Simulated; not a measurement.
Start from this file.

```cif
data_structure
_symmetry_space_group_name_H-M 'P 42/m n m'
_symmetry_Int_Tables_number 136
_cell_length_a 4.1520
_cell_length_b 4.1520
_cell_length_c 2.6499
_cell_angle_alpha 90.000
_cell_angle_beta 90.000
_cell_angle_gamma 90.000
_cell_volume 45.68
loop_
_atom_site_label
_atom_site_type_symbol
_atom_site_symmetry_multiplicity
_atom_site_Wyckoff_symbol
_atom_site_fract_x
_atom_site_fract_y
_atom_site_fract_z
_atom_site_occupancy
Si1 Si 2 a 0.00000 0.00000 0.00000 1
O1 O 4 f 0.30670 0.30670 0.00000 1
```

Question: Characterise the structure given above.

Answer: Chemical formula SiO₂. It belongs to space group P4_2/mnm (No. 136) and has a primitive tetragonal lattice. It adopts the structure known as rutile. Content of the cell: 2 Si, 4 O (Z = 2). Each Si is bonded to six O in a distorted octahedral arrangement at 1.74 to 1.80 Å. The neighbours of O are three Si at 1.74 to 1.80 Å. The bonds build a three-dimensional framework.

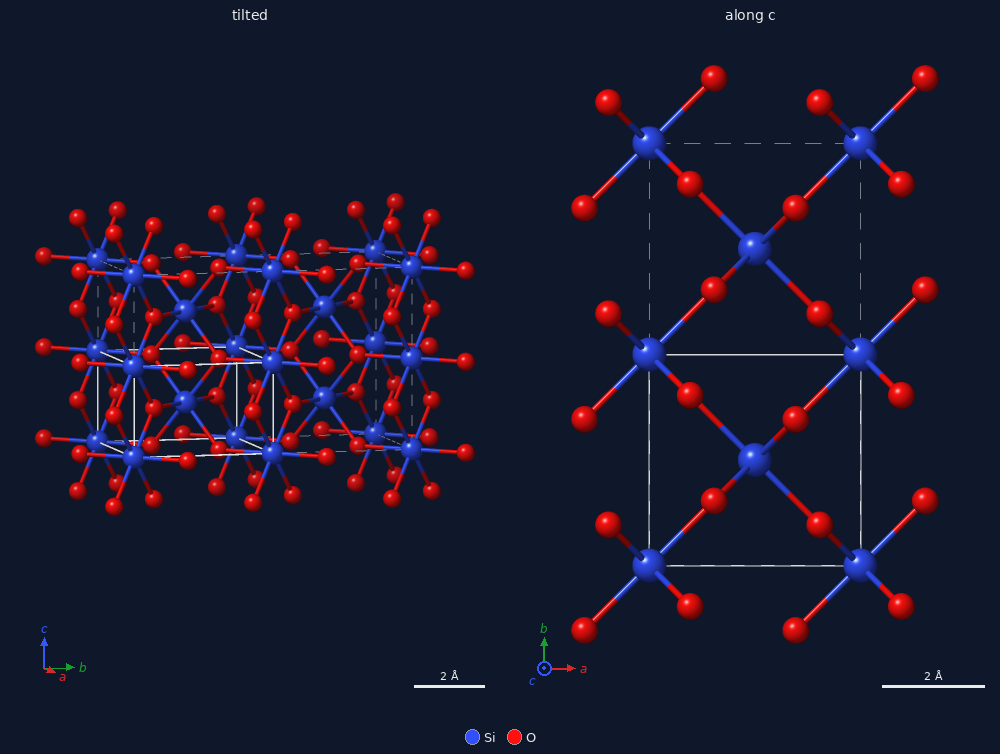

The image is a ball-and-stick drawing of a crystal, viewed slightly off an axis and along the c axis. The solid frame is a single conventional unit cell within a 1×2×2 block. Some atoms of the next cells are drawn as well. Colours: silicon blue, oxygen red.

It goes back to a structure as deposited in the Crystallography Open Database. The cell was then strained or its atoms displaced on purpose. It was the input of a calculation with the program.

At this level of theory the cell isn't at rest (compressed, at 18 GPa), so its distances can differ from those at equilibrium, the more so the softer the solid.

The run behind this (6 atoms in its input) needed 9.8 s of wall time on 2 threads of Arm Neoverse V1, with a peak memory of 0.72 GiB. The command was `dft run input.yaml --threads 2 --pin off --max-ram 6144MiB --backend cpu --events-out ev --progress --plain --runs-dir out`. The host was shared, and the program was a development build.
